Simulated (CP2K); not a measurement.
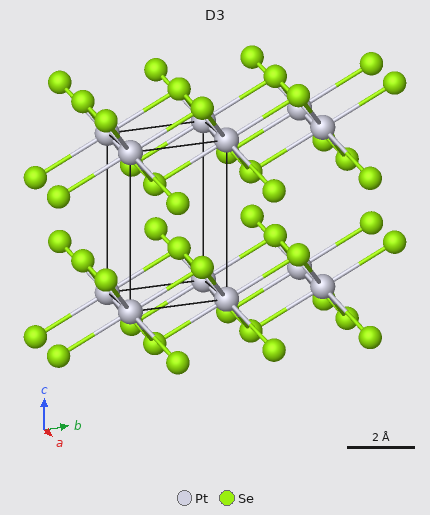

Solid PtSe$_{2}$ (set up in P-3m1), relaxed (cell and atoms) with several dispersion corrections. The picture shows the result with D3. A ball-and-stick model of the cell of the calculation, repeated 1 × 2 × 1 with one cell outlined, seen slightly off an axis.

Computed with CP2K 2026.2: PBE, GTH-PBE with UZH-DZVP basis. Settings: k-point mesh 6 × 6 × 4; occupations fermi-dirac; smearing width 0.05 eV; optimiser BFGS; no spin polarisation.

| dispersion correction | volume (Å³/atom) | a (Å) | c (Å) |
| --- | --- | --- | --- |
| none | ? | ? | ? |
| D3 | 20.111 | 3.782 | 4.847 |
| D4 | 20.146 | 3.767 | 4.899 |
| rVV10 | 21.391 | 3.776 | 5.173 |
| D3(BJ) | 20.133 | 3.767 | 4.898 |

### Estimate the missing row from the others, and compare with the calculation.

With none the volume is the largest of the series, above rVV10 (21.391). The calculation gives 25.694 Å³/atom (a = 3.757 Å, c = 6.289 Å). In order of volume: D3 < D3(BJ) < D4 < rVV10 < none; the spread is 27.8 %.

Whether another phase lies lower wasn't checked.

Limits of the set-up: without a dispersion correction the spacing of layers or molecules that only dispersion holds together is unreliable.

Timing: 5 timed runs behind this (inputs of 3 atoms) needed 4.3 to 9.7 min of wall time each (median 4.6 min), on one thread of Arm Neoverse V1. Among them: PBE+D3(BJ) cell relaxation, 4.3 min; PBE+D4 cell relaxation, 4.4 min; PBE+D3 cell relaxation, 4.6 min; PBE cell relaxation, 9.7 min. This isn't a like-for-like benchmark. The hosts were shared, so the times are rough.
